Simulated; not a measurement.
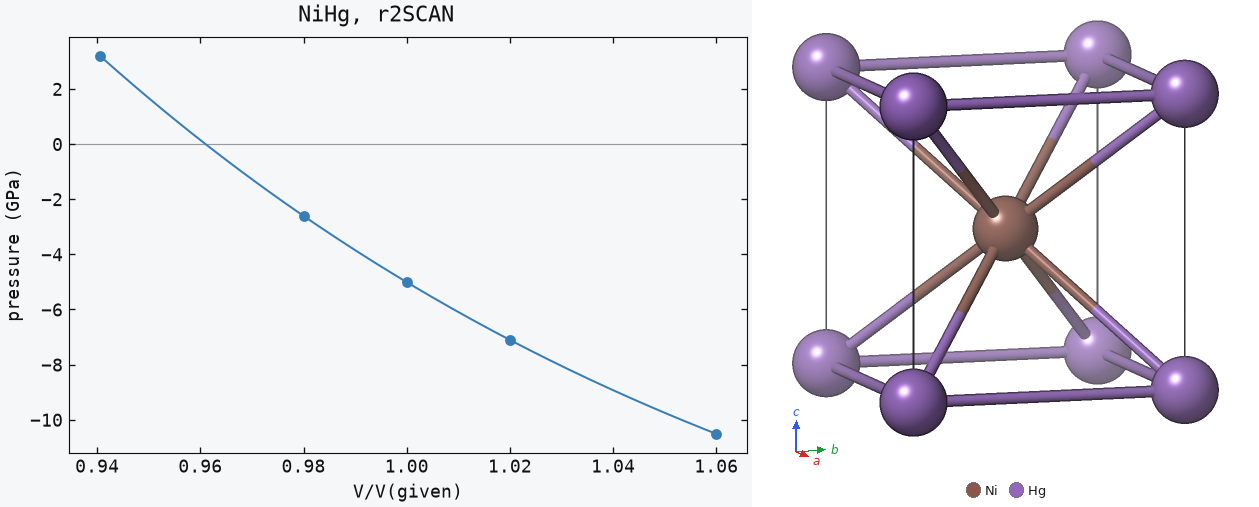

The figure shows the pressure against V/V(given) for NiHg, space group P4/mmm (No. 123). The conventional cell is drawn beside the plot.

Cell as given: a = 3.102 Å, b = 3.102 Å, c = 3.258 Å, α = 90.00°, β = 90.00°, γ = 90.00°; 2 atoms.

How it was computed, with an electronic-structure code: periodic Kohn-Sham DFT of a crystal at fixed atoms, scaled to the stated factor times the given cell; pressure positive in compression. Level: r2SCAN, no spin-orbit coupling.

- method: all-electron LAPW
- relativity: scalar
- k mesh: 11×11×10
- occupations: Fermi–Dirac
- smearing width: 0.05 eV
- basis error target: 0.25 (meV/atom)
- nucleus: Gaussian

V(given) is 15.67 Å³/atom.

Read off the course of the pressure.

It falls from 3.2 GPa at V/V(given) 0.941 to −10.5 GPa at 1.060, and changes sign near 0.962.

What does the calculation give for the volume at zero pressure from a fit of the pressures?

15.1 Å³/atom.

What does the calculation give for the bulk modulus from that fit?

140 GPa.

Limits of the calculation: no spin-orbit coupling on heavy atoms; shape and atomic fractions are frozen while scaling, which makes layered, chain and framework solids too stiff.

Timing: 5 timed runs behind this (inputs of 2 atoms) took 71 s to 2 min of wall time each (median 86 s), on one thread (processor not recorded). The program was a development build.
